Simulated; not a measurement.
The calculation's input:

```
crystal:
  lattice:
    - [1.7211583798, 0.9937112539, 7.0793466188]
    - [-1.7211583798, 0.9937112539, 7.0793466188]
    - [0.0, -1.9874225078, 7.0793466188]
  atoms:
    - { symbol: Sr, position: [0.7604189839, 0.7604189839, 0.7604189839] }
    - { symbol: Sr, position: [0.2395810161, 0.2395810161, 0.2395810161] }
    - { symbol: H, position: [0.0, 0.0, 0.0] }
    - { symbol: "N", position: [0.5, 0.5, 0.5] }
basis:
  ecutwfc: 520.0
kpoints:
  mp_grid: { grid: [9, 9, 9] }
hamiltonian:
  xc: lda
scf:
  occupations: { method: gaussian, width: 0.05 }
output:
  forces: true
  stress: true
  eigenvalues: true
  write_density: true
  write_potential: true
  elf: true
  volumetric_format: npy
```

Command:

```sh
dft run input.yaml --threads 1 --pin off --max-ram 2048MiB --backend cpu --events-out ev --progress --plain --runs-dir out
```

Below, planes, directions and counts refer to the conventional cell (a = 3.44 Å, b = 3.44 Å, c = 21.24 Å, α = 90.00°, β = 90.00°, γ = 120.00°).

Space group R-3m; a structure from a database of computed crystals, not necessarily the ambient phase; changed on purpose from its base cell (strain +e along x and -e along y +0.0000, strain +e along z and -e/2 along x and y +0.1500); not relaxed (largest force 1.4 eV/Å).

Level of theory: DFT LDA, scalar-relativistic, plane waves, PAW.

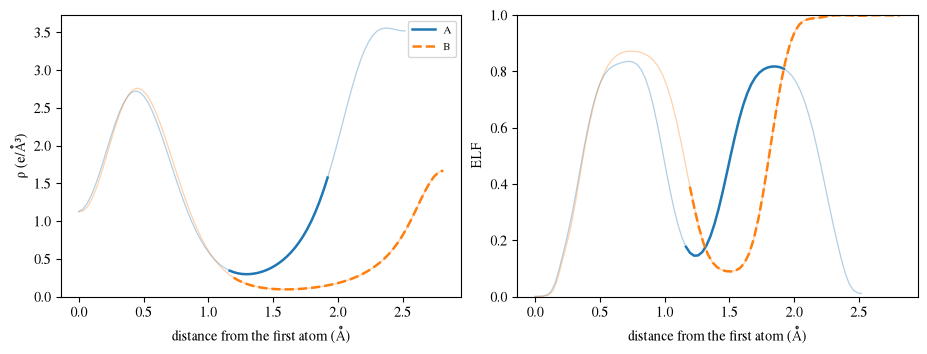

Sr$_{2}$HN. Valence pseudo-density and ELF along straight lines between neighbouring atoms. Thin, pale parts lie inside the atomic spheres.

In a PAW calculation such maps are meaningful between the atoms, not at the nuclei.

Question: Which curve belongs to which contact (Sr–H and Sr–N)? The first atom named is at distance zero.

Answer: Curve A: Sr–N (2.52 Å): the density is about 0.3 e/Å³ at the midpoint; the ELF peaks at about 0.80 in the valence shell of N, 0.7 Å from its nucleus, and drops to about 0.15 between the two atoms (a largely ionic contact). Curve B: Sr–H (2.81 Å): the density is about 0.12 e/Å³ at the midpoint; the ELF climbs to about 1 towards the hydrogen.

Cost: the LDA single point behind this (4 atoms in its input) needed 9.5 s (wall time) on one thread of Arm Neoverse V2. The host was shared with other jobs. The program was a development build.
